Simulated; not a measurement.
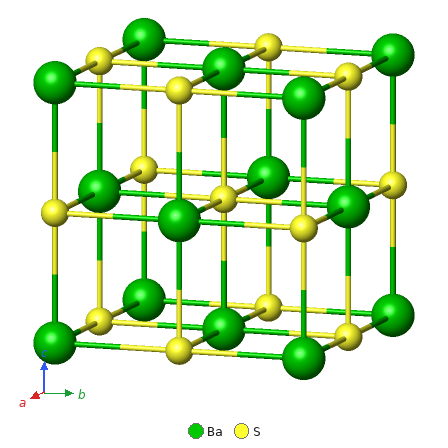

System: BaS, space group Fm-3m (No. 225). The picture shows the conventional cell.

Input of the run:
```
crystal:
  lattice:
    - [0.0, 3.0742164122, 3.0742164122]
    - [3.0742164122, 0.0, 3.0742164122]
    - [3.0742164122, 3.0742164122, 0.0]
  atoms:
    - { symbol: Ba, position: [0.0, 0.0, 0.0] }
    - { symbol: S, position: [0.5, 0.5, 0.5] }
basis:
  ecutwfc: 420
kpoints:
  mp_grid: { grid: [8, 8, 8] }
hamiltonian:
  xc: pbesol
scf:
  occupations: { method: fixed }
output:
  eigenvalues: true
phonons:
  method: dfpt
  dielectric: true
  rigid_motions: translations
  eigenvectors: true
```

Launched with:
```bash
dft run input.yaml --threads 1 --pin off --max-ram 1228MiB --backend cpu --events-out ev --progress --plain --runs-dir out
```

Computed with an electronic-structure code: optical phonons of an insulator on the approach to the zone centre along x, y and z with the field of polar modes, imaginary frequencies are negative; plane waves with PAW datasets. Level: PBEsol, no spin polarisation.

wave cutoff 420 eV; k mesh 8×8×8; occupations fixed; pressure 5 GPa.

Predict the polar optical modes, transverse and longitudinal, approaching the zone centre along x.

The transverse (TO, twofold) lines lie at 173.7 and the longitudinal (LO) ones at 272.3 cm⁻¹, the same along x, y and z by the cubic symmetry.

| at | frequency (cm⁻¹) | degeneracy | dipole strength ((D/Å)²/amu) |
| --- | --- | --- | --- |
| x | 173.7 | 2 | 12.7 |
| x | 272.3 | 1 | 6.34 |

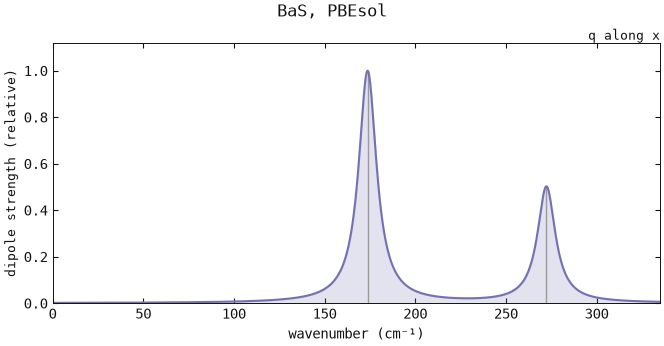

Lines are broadened by Lorentzians of 12 cm⁻¹ full width; the spectrum is scaled to its strongest line.

The PBEsol phonon run behind this needed 78 s on one thread of Arm Neoverse N1. The host was shared with other jobs. The program was a development build.
